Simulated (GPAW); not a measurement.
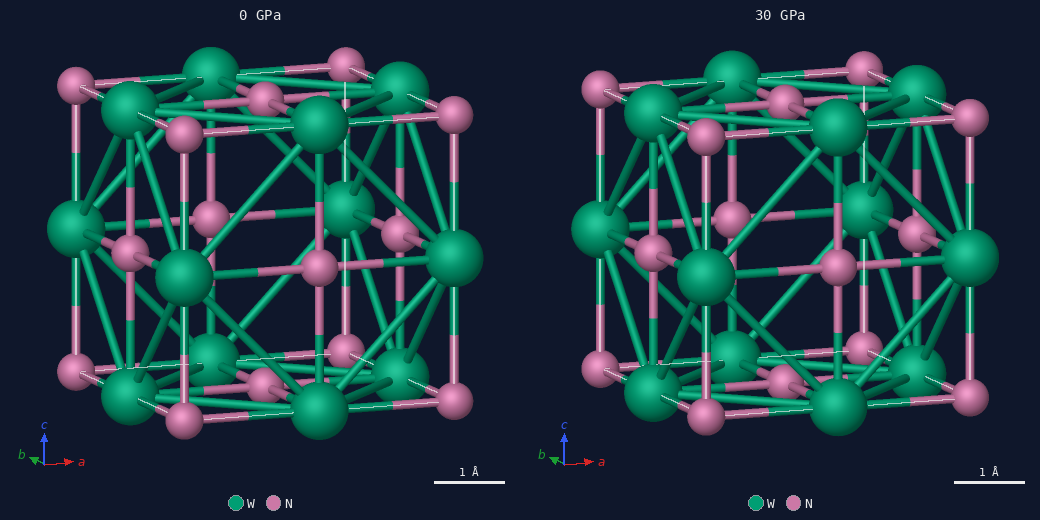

W₃N₄, space group Pm-3m (No. 221), relaxed (cell and atoms) under a series of hydrostatic pressures; the conventional cell is drawn at the lowest and the highest, to one scale (sticks follow a distance rule). The start was a structure as deposited in the Crystallography Open Database.

Alike in all runs: GPAW 26.7.0; functional PBEsol; potentials PAW data sets generated in the run's folder for this functional; cutoff 800 eV; k mesh 5 × 5 × 5 on the run's cell of 7 atoms; occupations fermi-dirac, width 0.05 eV; no spin polarisation; no spin-orbit coupling.

| pressure (GPa) | volume (Å³/atom) | a (Å) |
| --- | --- | --- |
| 0.0 | 10.378 | 4.173 |
| 2.0 | 10.324 | 4.165 |
| 5.2 | ? | ? |
| 10.0 | 10.123 | 4.138 |
| 20.1 | 9.896 | 4.107 |
| 30.0 | 9.696 | 4.079 |

Question: What equation of state do the given rows imply, and what volume does it predict for the missing row?

Answer: The fit gives V0 = 10.38 Å³/atom, B0 = 379 GPa and B0′ = 4.4, which puts the volume at 5.2 GPa at 10.24 Å³/atom. The run gave volume 10.242 Å³/atom; a 4.154 Å.

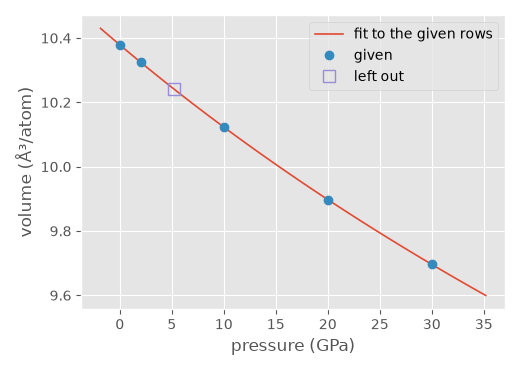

Volume against pressure, with the fit. The structure was kept in its own symmetry, so a change to another phase within this range wouldn't be seen.

Caveat: later steps reuse the first step's grids; spin-orbit coupling is left out, which matters for W, if less for volumes and forces than for levels.

Time and hardware: 6 timed runs behind this (PBEsol cell relaxation; inputs of 7 atoms) took 98 s to 2.3 min of wall time each (median 1.9 min), on one thread of Arm Neoverse V2. The hosts were shared, so the times are rough.
